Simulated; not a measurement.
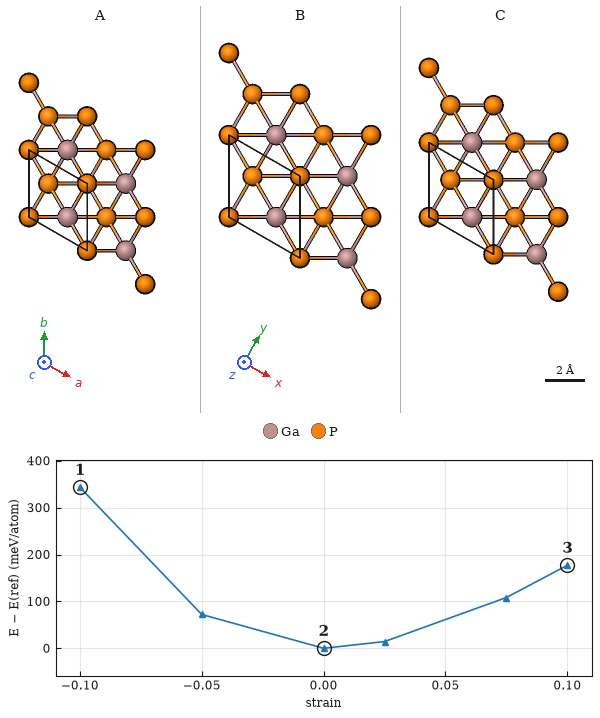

Solid GaP (R-3m): the cell is strained equally along x and y, with the atoms kept at their fractional coordinates. x, y and z are the Cartesian axes of the input. The frames are shuffled; the numbered points of the plot belong to them. The picture is a ball-and-stick view of the conventional cell (3 times the calculation's cell), repeated 2 × 2 × 1 with one cell outlined, seen along the c axis. Lengths and directions refer to the drawn axes.

Theory: DFT PBE, scalar-relativistic, plane waves, PAW. Settings: plane-wave cutoff 420 eV; k-point mesh 9 × 9 × 9; occupations gaussian; smearing width 0.05 eV; no spin polarisation. Energies (free energies at the smearing named) are counted from the cell as listed in its source, which wasn't relaxed.

**Which frame belongs to which numbered point?**

Point 1 is frame A (the strain −0.10, 343 meV/atom); 2 is frame C (the strain 0.00, 0 meV/atom); 3 is frame B (the strain 0.10, 177 meV/atom). Of the computed points the lowest is at the strain 0.00, 0 meV/atom. The distortion keeps the space group R-3m. At the strain −0.10 the cell of the drawing goes a 3.886 → 3.497 Å, b 3.886 → 3.497 Å. The band gap on the mesh, 0.94 eV in the reference, closes at 0.10.

Run times: 6 of the runs behind this (PBE single point; inputs of 4 atoms) took 5.4 to 9.7 s of wall time each (median 6.8 s), on one thread (processor not recorded). The program was a development build.
